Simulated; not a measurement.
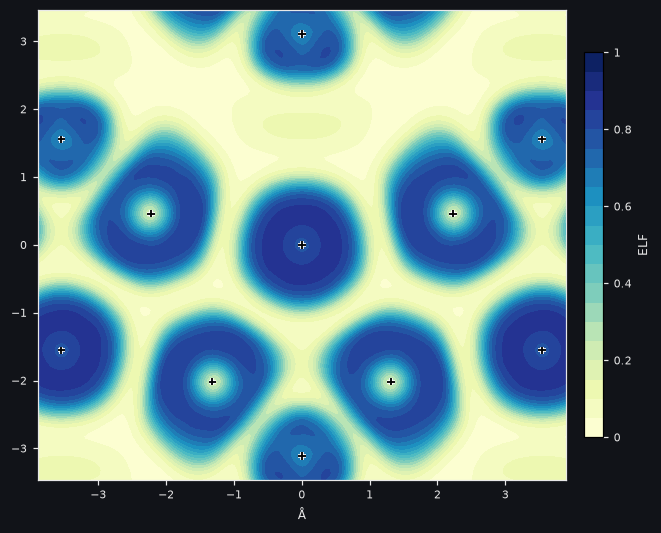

The ELF on a plane through atoms (crosses mark nuclei in the plane).

The calculation used DFT PBEsol, scalar-relativistic, plane waves, PAW.

Candidates:
A. LuVO4, a = 7.09 Å, b = 7.09 Å, c = 6.22 Å, α = 90.00°, β = 90.00°, γ = 90.00°. Space group I4₁/amd; changed on purpose from its base cell (volume × 1.03, shape and atoms relaxed); computed pressure about −4 GPa in this cell; computed without spin polarisation.
B. As3Ir, a = 8.48 Å, b = 8.48 Å, c = 8.48 Å, α = 90.00°, β = 90.00°, γ = 90.00°. Space group Im-3; computed without spin polarisation.
C. TaAgO3, a = 5.48 Å, b = 5.48 Å, c = 13.80 Å, α = 90.00°, β = 90.00°, γ = 120.00°. Space group R-3c.

**Which candidate gave the map?**

Candidate A: LuVO4 on the (100) plane of the conventional cell, which holds Lu, V and O. V–O (1.71 Å): the ELF peaks at about 0.80 in the valence shell of O, 0.5 Å from its nucleus, and is about 0.30 at the midpoint (no localised pair shows between them). Lu–O (2.27 Å): the ELF peaks at about 0.85 in the valence shell of O, 0.6 Å from its nucleus, and drops to about 0.10 between the two atoms: no shared electron pair shows on this line.

Wall time of the runs: PBEsol fixed-volume relaxation (12 atoms), 74 s; PBEsol single point (2 runs, 10 to 16 atoms), 2.1 to 2.2 min each. They ran on 4 threads of Intel Xeon at 2.5 GHz (Skylake/Cascade Lake). This isn't a like-for-like benchmark. The hosts were shared, so the times are rough. The program was a development build.
